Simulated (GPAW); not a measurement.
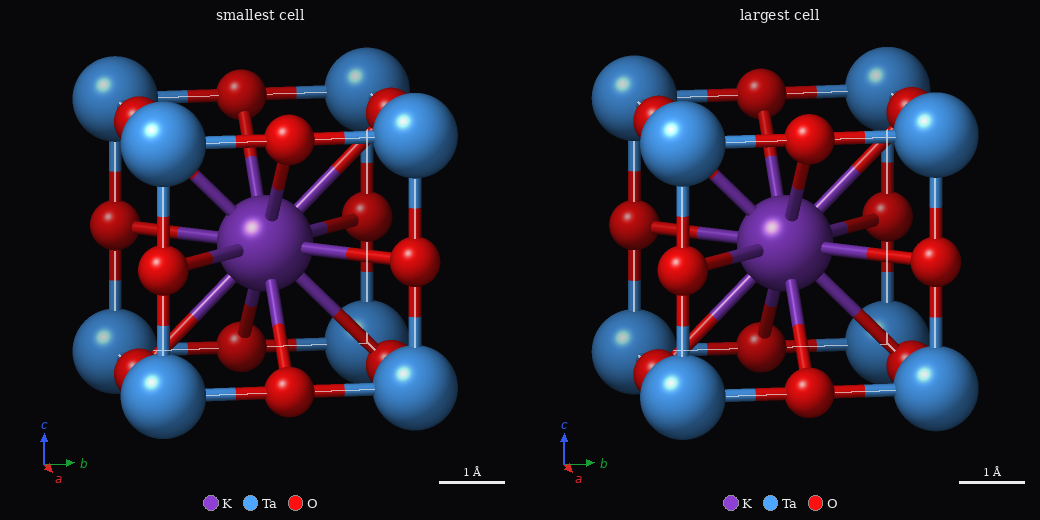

KTaO₃, cubic perovskite, space group Pm-3m (No. 221), relaxed (cell and atoms, zero pressure) with five choices of dispersion term on top of PBEsol; the smallest and the largest of the relaxed conventional cells are drawn to one scale (sticks follow a distance rule). The start was a measured structure from the Crystallography Open Database.

Alike in all runs: GPAW 26.7.0; functional PBEsol; potentials PAW data sets generated in the run's folder for this functional; cutoff 800 eV; k mesh 7 × 7 × 7 on the run's cell of 5 atoms; occupations fermi-dirac, width 0.05 eV; no spin polarisation; no spin-orbit coupling.

```tsv
level	volume (Å³/atom)	a (Å)	gap (eV)
D3	?	?	?
none	12.69	3.988	2.15
D3(BJ)-ATM	12.52	3.971	2.17
D3(BJ)	12.50	3.968	2.18
D4	12.61	3.980	2.16
```

Q: Fill in the row of D3.

A: Volume 12.59 Å³/atom; a 3.978 Å; gap 2.16 eV. That is between D3(BJ)-ATM and D4 in volume.

Q: Order the levels by the relaxed volume, smallest first.

A: D3(BJ) (12.50 Å³/atom), D3(BJ)-ATM (12.52 Å³/atom), D3 (12.59 Å³/atom), D4 (12.61 Å³/atom), none (12.69 Å³/atom). Rows within a few tenths of a per cent can't be told apart.

Q: The deposited cell has 12.69 Å³/atom. Which level comes closest?

A: none, off by +0.0 %; the range runs from −1.5 to +0.0 %. The runs are static, without thermal expansion or zero-point motion.

Gaps are the least found on the k-mesh, which misses some points of high symmetry; where the band edges lie there, the true gap is smaller, at times by an eV.

Caveat: later steps reuse the first step's grids; spin-orbit coupling is left out, which shifts the gaps of compounds of heavy elements; semilocal functionals give gaps below the measured ones.

Cost: 5 timed runs behind this (inputs of 5 atoms) needed 56 s to 2.5 min of wall time each (median 2.2 min), on one thread of Arm Neoverse V1. For example: PBEsol cell relaxation, 56 s; PBEsol+D3 cell relaxation, 2.1 min; PBEsol+D4 cell relaxation, 2.2 min; PBEsol+D3(BJ) cell relaxation, 2.3 min. Each time covers all that its run computed. The hosts were shared with other jobs.
